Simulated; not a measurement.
System: ZnSe, space group F-43m (No. 216).

Starting cell:
```
CELL_PARAMETERS angstrom
0.00000 2.83295 2.83295
2.83295 0.00000 2.83295
2.83295 2.83295 0.00000
ATOMIC_POSITIONS crystal
Zn 0.00000 0.00000 0.00000
Se 0.75000 0.75000 0.75000
```

Method: homogeneous strain of a crystal along one Voigt pattern with engineering shear, fractional coordinates fixed, by plane-wave density functional theory with PAW datasets, free energies less that of the undisturbed cell, pressure positive in compression; scalar-relativistic. Level: r2SCAN, no spin polarisation.

- wave cutoff: 500 eV
- k mesh: 8×8×8
- occupations: Gaussian
- smearing width: 0.05 eV
- k shift: (0, 0, 0) (mesh steps)
- start: relaxed
- strain pattern: (0, 0, 0, 0, 0, 1) (xx yy zz yz xz xy with engineering shear)

The points at strain −0.03, −0.01, 0.02 and 0.04 follow from computed ones by symmetry.

Predict the energy change, tensile stress summed over the strain pattern and pressure against strain. The strain takes the values −0.040, −0.030, −0.020, −0.010, 0.000, 0.005, 0.010, 0.015, 0.020, 0.025, 0.030, 0.035, 0.040.

The energy change is 6.76 meV/atom at strain −0.040 and 6.76 meV/atom at 0.040; the lowest computed point is at strain 0.000 (0.00 meV/atom), and no other minimum shows. The tensile stress summed over the strain pattern rises from −2.383 GPa at strain −0.040 to 2.383 GPa at 0.040, and changes sign near 0.000. The pressure goes from 0.143 GPa at strain −0.040 to 0.143 GPa at 0.040, not monotonically, with a low of −0.016 GPa at 0.000, and changes sign near −0.012 and 0.013. The slope of stress against strain at the start, which at zero pressure is the clamped-ion constant C66, is 59.4 GPa.

| strain | energy change (meV/atom) | tensile stress summed over the strain pattern (GPa) | pressure (GPa) |
| --- | --- | --- | --- |
| −0.040 | 6.76 | −2.383 | 0.143 |
| −0.030 | 3.80 | −1.785 | 0.073 |
| −0.020 | 1.69 | −1.189 | 0.024 |
| −0.010 | 0.42 | −0.594 | −0.006 |
| 0.000 | 0.00 | 0.000 | −0.016 |
| 0.005 | 0.11 | 0.297 | −0.014 |
| 0.010 | 0.42 | 0.594 | −0.006 |
| 0.015 | 0.95 | 0.891 | 0.006 |
| 0.020 | 1.69 | 1.189 | 0.024 |
| 0.025 | 2.64 | 1.487 | 0.046 |
| 0.030 | 3.80 | 1.785 | 0.073 |
| 0.035 | 5.17 | 2.084 | 0.106 |
| 0.040 | 6.76 | 2.383 | 0.143 |

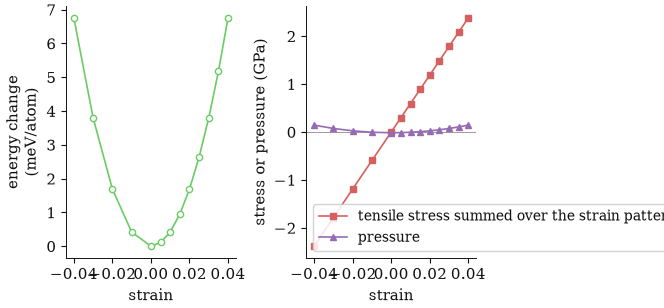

Timing: 9 of the runs behind this (r2SCAN single point; inputs of 2 atoms) took 13 to 24 s of wall time each (median 20 s), on one thread of AMD EPYC 7R43 (Zen 3). Launch command: `dft run input.yaml --threads 1 --pin off --max-ram 2560MiB --backend cpu --events-out ev --progress --plain --runs-dir out`. The hosts were shared, so the times are rough. The program was a development build.
